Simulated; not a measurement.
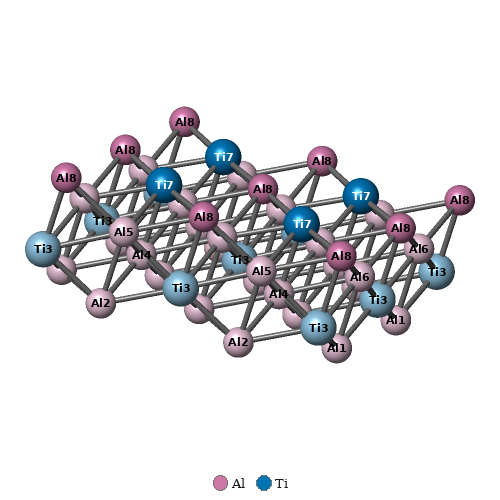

The system is O on a TiAl₃(110) slab cut from the I4/mmm phase, its upper half relaxed before the scan (8 atoms of substrate and one adsorbate in a 1 × 1 cell); the picture shows it without the atoms that are moved over the map. 
- O is moved over the surface cell at a fixed height above a rigid substrate; the origin of the map has the adsorbate above Al8; the height is held at 3.00 Å.
- Places are given modulo a cell vector. The map is drawn in real space over the plane of the surface.
- The scan uses a 6 × 6 grid; 13 points were computed and 23 follow by symmetry.
- All energies are given in eV relative to the lowest grid point.
- The runs have no spin polarisation, so an open-shell adsorbate far from the surface lies too high. With one adsorbate in each 1 × 1 cell, its nearest image is 5.0 Å away, so neighbouring adsorbates interact. At a fixed height the lowest place need not be the adsorption site.
- The calculation used DFT PBE+D3(BJ), scalar-relativistic, plane waves, PAW. Settings: cutoff 420 eV, k-mesh 6×6×1, gaussian smearing 0.1 eV, no spin polarisation.

Range: position of O9 along the first surface vector from 0.000 to 0.833; position of O9 along the second surface vector from 0.000 to 0.833.

What landscape does the calculation give?

The lowest grid point is at the top site over a surface Ti atom, (3/6, 3/6) of the cell vectors. A higher local minimum lies near the top site over a surface Al atom, (0/6, 0/6) of the cell vectors (0.144 eV above the lowest at that grid point). The highest grid point, a fourfold hollow (Al–Al–Ti–Ti) over a second-layer Al atom, (0/6, 3/6) of the cell vectors, lies 0.596 eV above the lowest. On the interpolated surface the easiest way out of the lowest well to the well at the top site over a surface Al atom, (0/6, 0/6) of the cell vectors passes a barrier of about 0.16 eV. At the lowest point the adsorbate has 1 Ti at 3.06 Å as nearest neighbours, at the highest 2 Ti at 3.96 Å and 2 Al at 3.91 Å.

| second ↓, first → | 0/6 | 1/6 | 2/6 | 3/6 | 4/6 | 5/6 |
| --- | --- | --- | --- | --- | --- | --- |
| 5/6 | 0.272 | 0.157 | 0.258 | 0.460 | 0.587 | 0.499 |
| 4/6 | 0.498 | 0.258 | 0.089 | 0.161 | 0.420 | 0.587 |
| 3/6 | 0.596 | 0.460 | 0.161 | 0.000 | 0.161 | 0.460 |
| 2/6 | 0.498 | 0.587 | 0.420 | 0.161 | 0.089 | 0.258 |
| 1/6 | 0.272 | 0.499 | 0.587 | 0.460 | 0.258 | 0.157 |
| 0/6 | 0.144 | 0.272 | 0.498 | 0.596 | 0.498 | 0.272 |

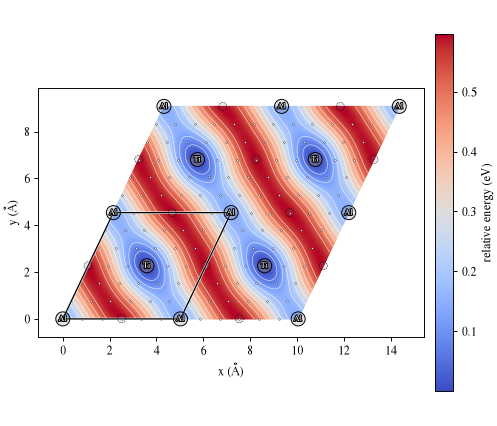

In the figure: a smooth colour map with a few white contour lines, dots at the grid points, labelled circles for the atoms of the top layer and small ones for the second layer, the outline of one cell of the 2 × 2 shown. Between grid points the surface is interpolated.

Each point was launched as `dft run input.yaml --threads 1 --pin off --max-ram 3072MiB --backend cpu --events-out ev --progress --plain --runs-dir out`. Time for the 13 points that were run: 22 min on 1 thread of Intel(R) Xeon(R) Processor @ 2.50GHz (Skylake/Cascade Lake), on a shared host.

PAW datasets: the set soft_1.
